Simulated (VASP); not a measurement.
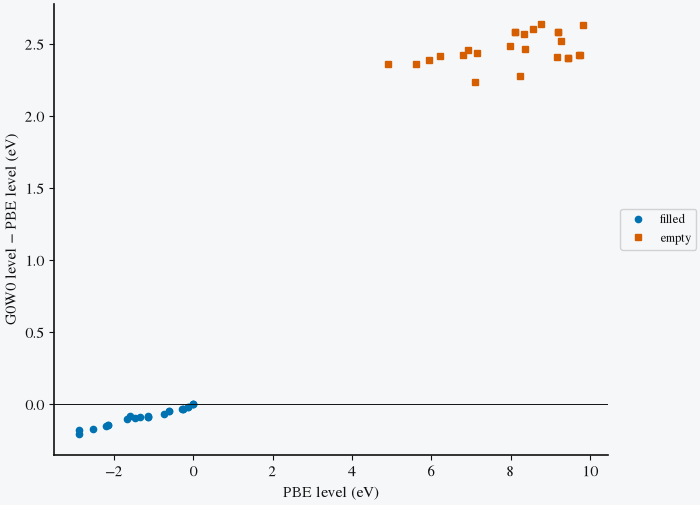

Change of each level from PBE to G0W0 against its PBE energy, both sets counted from their own valence top.

System: rocksalt LiBr, space group Fm-3m, 2 atoms in the primitive cell; cubic a = 5.501 Å. Starting point: PBE, VASP PAW PBE potentials, release 64 (Br_GW, Li_GW), no spin polarisation, no spin-orbit coupling, 4×4×4 k mesh, 450 eV cutoff, Gaussian smearing of 0.01 eV (VASP 6.6.1). Many-body step: G0W0 with cutoff of the response function 200 eV, frequency points 48, empty bands 396 and GW iterations 1.

**What does G0W0 do to the gap?**

Over the k points that were corrected, the smallest gap goes from 4.91 eV in PBE (direct at Γ) to 7.27 eV in G0W0 (direct at Γ), a change of +2.36 eV (+48 %).

**Is the correction a rigid shift of the empty levels?**

Counted from the valence top, the lowest empty level moves by +2.36 eV at Γ, +2.37 eV at L and +2.41 eV at X; over the 8 points that were corrected the shifts run from +2.36 to +2.48 eV: a spread of 0.12 eV on a mean of 2.42 eV, so one scissor shift describes this level well. The top filled level also moves against the valence top, by −0.09 eV at X.

**What are the quasiparticle weights at the band edges?**

The quasiparticle weight (renormalisation factor) lies between 0.78 and 0.82 for the top filled and first empty levels.

```
k point  PBE direct gap (eV)  G0W0 direct gap (eV)
      Γ                 4.91                  7.27
      L                 5.88                  8.27
      X                 7.36                  9.87
```

The k mesh is coarse (spacing up to 0.49 Å⁻¹), so the values aren't converged. Bands, screening cutoff and mesh are small and nothing is extrapolated, so the quasiparticle values aren't converged. Spin-orbit coupling is left out, which matters for Br.

The VASP run behind this (2 atoms in its input) took 6.8 min on one MPI rank of AMD EPYC 7R13 (Zen 3). Command: `mpirun -np 1 vasp_std > vasp.out`. The host was shared, so the time is rough.
